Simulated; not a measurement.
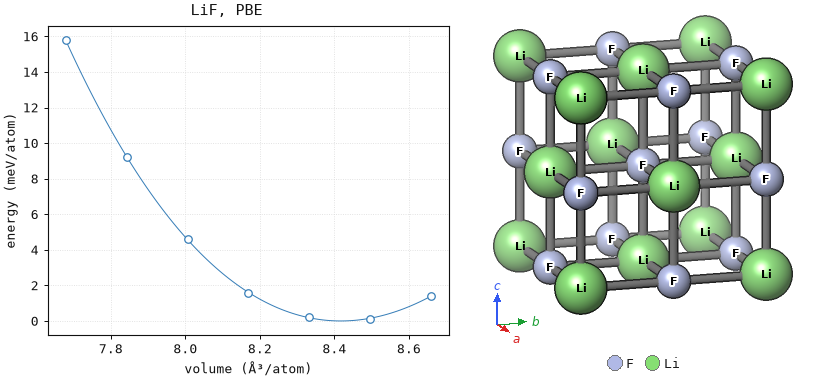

The picture above shows the energy against volume for LiF, space group Fm-3m (No. 225). The conventional cell is drawn beside the plot.

Starting cell:
```
F Li
1.0
     0.00000    2.01400    2.01400
     2.01400    0.00000    2.01400
     2.01400    2.01400    0.00000
F Li
1 1
Cartesian
  2.0140 2.0140 2.0140
  0.0000 0.0000 0.0000
```

Calculation: plane-wave DFT, no spin polarisation; energies at scaled volumes of the given cell, shape and fractions fixed, counted from the fit's minimum, third-order Birch-Murnaghan fit. Level: PBE.

- k mesh: 11×11×11
- occupations: Fermi–Dirac
- smearing width: 0.05 eV
- potentials: built-in PAW
- wave cutoff: 420 eV
- density cutoff: 1680 eV

This calculation gives: equilibrium volume 8.42 Å³/atom and bulk modulus 67.2 GPa.

Now F is replaced by H on all its sites, which gives LiH in the same structure. What happens?

The equilibrium volume falls from 8.42 to 8.04 Å³/atom (−4.5 %) and the bulk modulus falls from 67.2 to 36.6 GPa (−46 %).

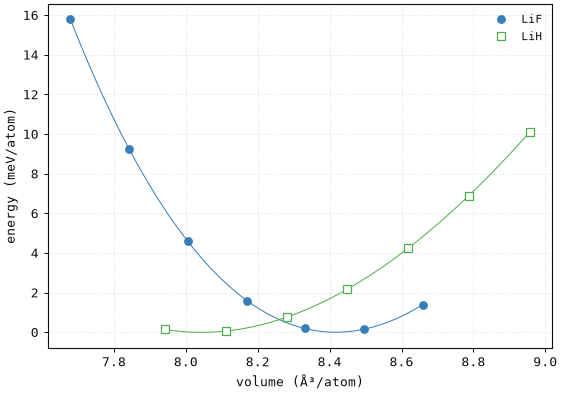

The two results together.

V0 and the bulk modulus come from third-order Birch–Murnaghan fits.

Run times: of two timed runs behind this (PBE equation of state; inputs of 2 atoms), the shorter needed 5.7 s of wall time and the longer 5.9 s, on one thread of Intel Xeon at 2.3 GHz. The hosts were shared, so the times are rough. The program was a development build.
